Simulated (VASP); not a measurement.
Structure data:

```xyz
6
Lattice="4.7605 0.0000 0.0000 0.0000 4.8381 0.0000 0.0000 0.0000 3.2002" Properties=species:S:1:pos:R:3 pbc="T T T"
Sn    0.0000    0.0000    0.0000
Sn    2.3802    2.4190    1.6001
O     1.4491    1.4898    0.0000
O     0.9311    3.9088    1.6001
O     3.3114    3.3483    0.0000
O     3.8294    0.9293    1.6001
```

Question: Give a crystallographic description of this input.

Answer: Its composition is SnO2. Strictly the space group is Pnnm (No. 58, within 0.01 Å). It is a distorted form of a primitive tetragonal structure, space group P4_2/mnm (No. 136) within 0.25 Å: rutile. Atoms per cell: 6 (2 Sn, 4 O). The polyhedra are SnO6 octahedra; they share corners and edges. Sn bonds to six O in a distorted octahedral arrangement at 2.07 to 2.08 Å. The coordination shell of O holds three Sn at 2.07 to 2.08 Å. The bonds build a three-dimensional framework.

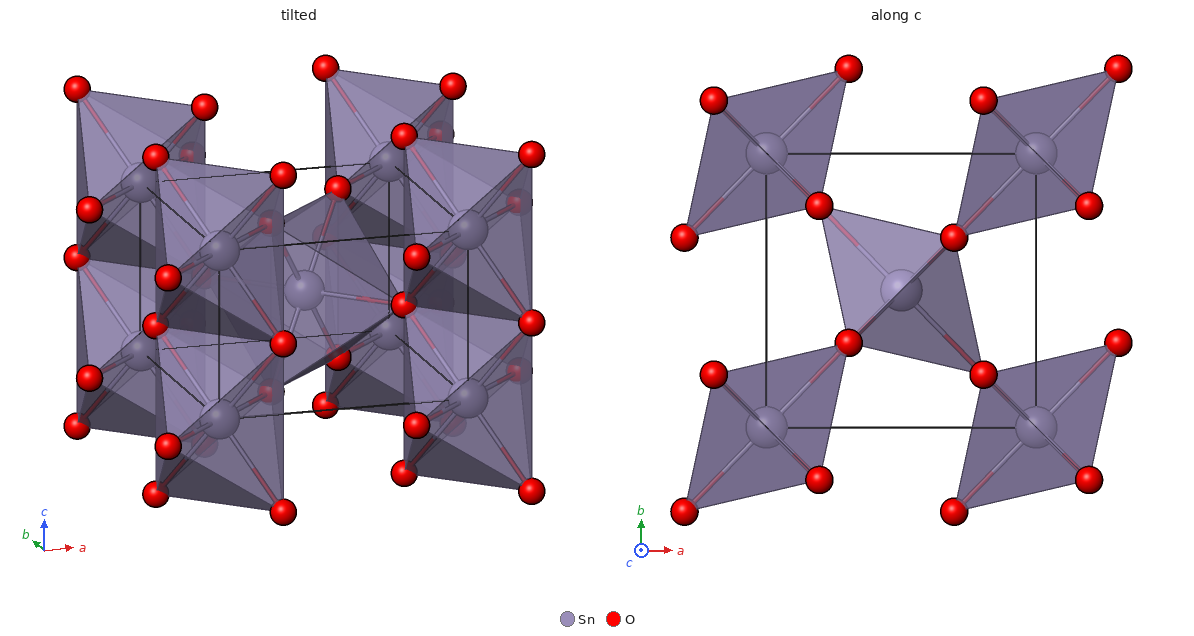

The figure gives a polyhedral picture of the atoms, viewed slightly off an axis and along the c axis. The edges of the unit cell are marked. A few atoms beyond the faces are included.

Its origin is a structure based on an entry of the Crystallography Open Database. The cell was then strained or its atoms displaced on purpose. A calculation with VASP used it as input.

At this level of theory the cell isn't at rest (compressed, at 5 GPa), so its distances can differ from those at equilibrium, the more so the softer the solid.

Time and hardware: the PBE single point behind this (6 atoms in its input) took 2.2 min of wall time on one MPI rank of Intel Xeon Platinum 8488C. Command: `mpirun -np 1 vasp_std`. The host was shared with other jobs.
